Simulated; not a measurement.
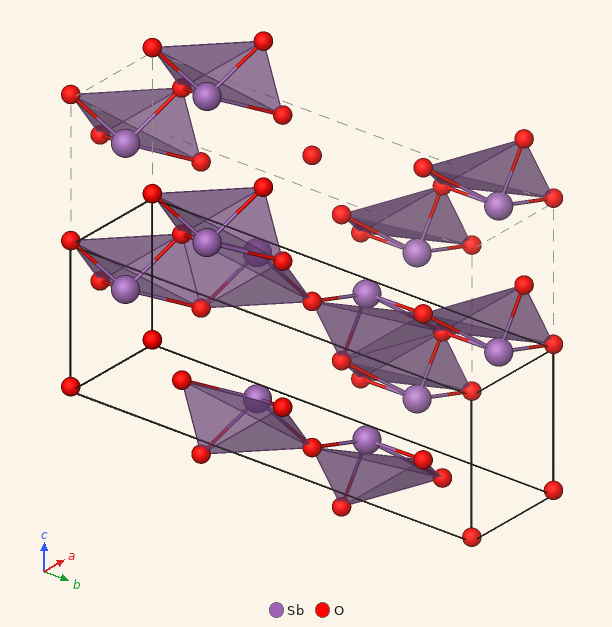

The crystal in a polyhedral representation, seen from a general direction. The drawing covers 1×1×2 cells, and the solid lines enclose one conventional unit cell. Some atoms of the next cells are drawn as well. Cell: a = 3.352 Å, b = 13.319 Å, c = 4.259 Å, α = 90.00°, β = 90.00°, γ = 90.00°.

Summary of the structure:

Chemical formula Sb₂O₃. The space group is Pmmn (No. 59); the lattice is primitive orthorhombic. The cell has 10 atoms, namely 4 Sb, 6 O. Sb is linked to four O at about 2.0 to 2.5 Å. O takes two kinds of site: 4e with three Sb in a trigonal pyramidal arrangement at about 2.1 to 2.5 Å; 2a with two Sb in a bent arrangement at about 2.0 Å. The bonds build Sb2O3 layers parallel to (001).

It derives from a structure listed in the Materials Project. The geometry is the end of a relaxation with the program, DFT PBE, scalar-relativistic, plane waves, PAW.

Cost: a run of the PBE cell relaxation behind this (10 atoms in its input) took 8.7 min (wall time) on one thread of Arm Neoverse V2, with a peak memory of 0.64 GiB. The host was shared, so the time is rough. The program was a development build.
